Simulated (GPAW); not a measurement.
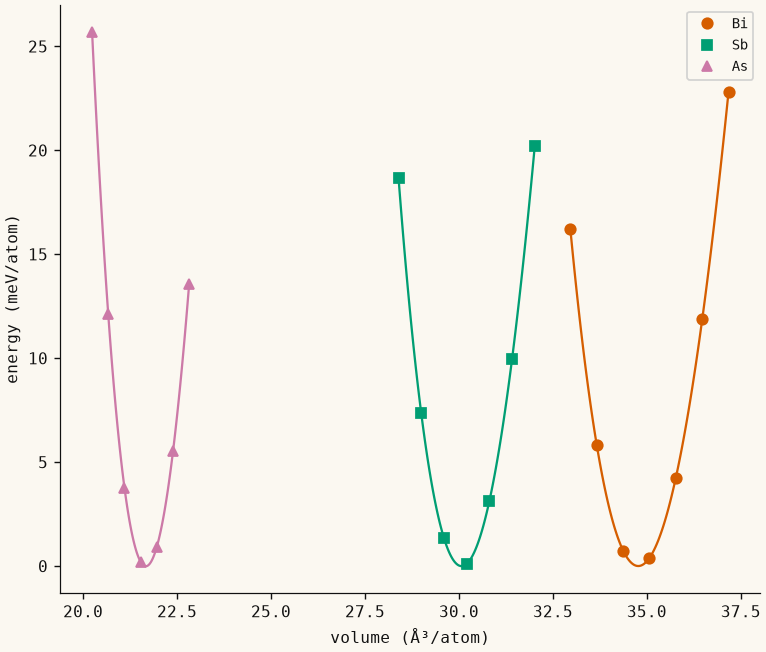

Caption: Energy against volume, with one curve for each element, for As, Bi and Sb (all in space group R-3m (No. 166)).

Settings that differ: Bi: k mesh 7×7×7; Sb: k mesh 8×8×8; As: k mesh 9×9×9.

The fitted equilibrium volumes, smallest first, are As 21.669, Sb 30.070, Bi 34.772 Å³/atom. The fitted bulk moduli, smallest first, are Bi 50.0, Sb 57.6, As 77.6 GPa.

Method: PAW DFT in plane waves, on a grid or in atomic orbitals, no spin polarisation; energies at scaled volumes of the given cell, shape and fractions fixed, counted from the fit's minimum, third-order Birch-Murnaghan fit (GPAW 26.7.0). Level: PBEsol.

- occupations: Fermi–Dirac
- smearing width: 0.05 eV
- potentials: PAW data sets made by gpaw setup for the functional
- wave cutoff: 600 eV

Caveats: spin-orbit coupling left out, heavy elements (Bi); the atomic fractions, and in a volume scan the shape, are frozen while scaling, which makes layered, chain and framework solids too stiff.

Run times: 3 timed runs behind this (PBEsol equation of state; inputs of 2 atoms) needed 53 s to 7.3 min of wall time each, on 1 to 4 threads or MPI ranks of various Arm Neoverse and Intel Xeon processors. The hosts were shared with other jobs, which can slow a run.
